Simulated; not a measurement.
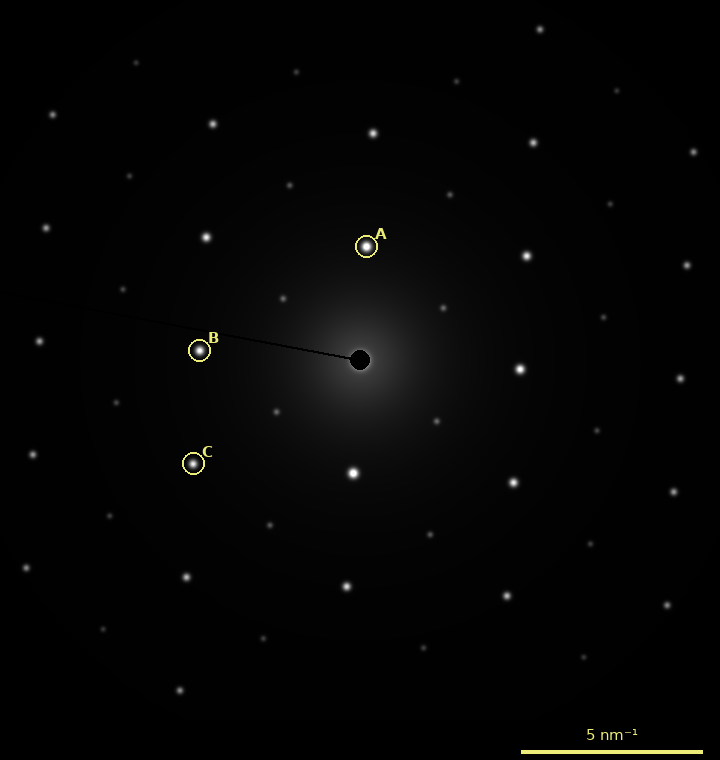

Computed electron diffraction pattern, 200 kV, single scattering only, B = 0.5 Å². The zone axis points towards the electron source and the pattern is seen from the source side.

The sample is KBr, space group Fm-3m (No. 225), a = 6.372 Å. Structure: coordinates from a relaxation with DFT, PAW plane waves, lda.

```
K Br
1.0
     6.37205    0.00000    0.00000
     0.00000    6.37205    0.00000
     0.00000    0.00000    6.37205
K Br
4 4
Direct
  0.00000 0.00000 0.00000
  0.00000 0.50000 0.50000
  0.50000 0.00000 0.50000
  0.50000 0.50000 0.00000
  0.50000 0.00000 0.00000
  0.50000 0.50000 0.50000
  0.00000 0.00000 0.50000
  0.00000 0.50000 0.00000
```

Spot A is indexed 0 0 -2 and spot B -2 2 0.

**What are the indices of the remaining marked spot?**

C = −A + B = -2 2 2 (d = 1.839 Å).

**Give [uvw].**

The cross product of A and B is parallel to [110]; every spot obeys hu + kv + lw = 0.

Time and hardware: the run behind this (2 atoms in its input) took 12 s on 2 threads (processor not recorded). Command: `dft run input.yaml --threads 2 --pin off --max-ram 2560MiB --backend cpu --events-out ev --progress --plain --runs-dir out`. The program was a development build.
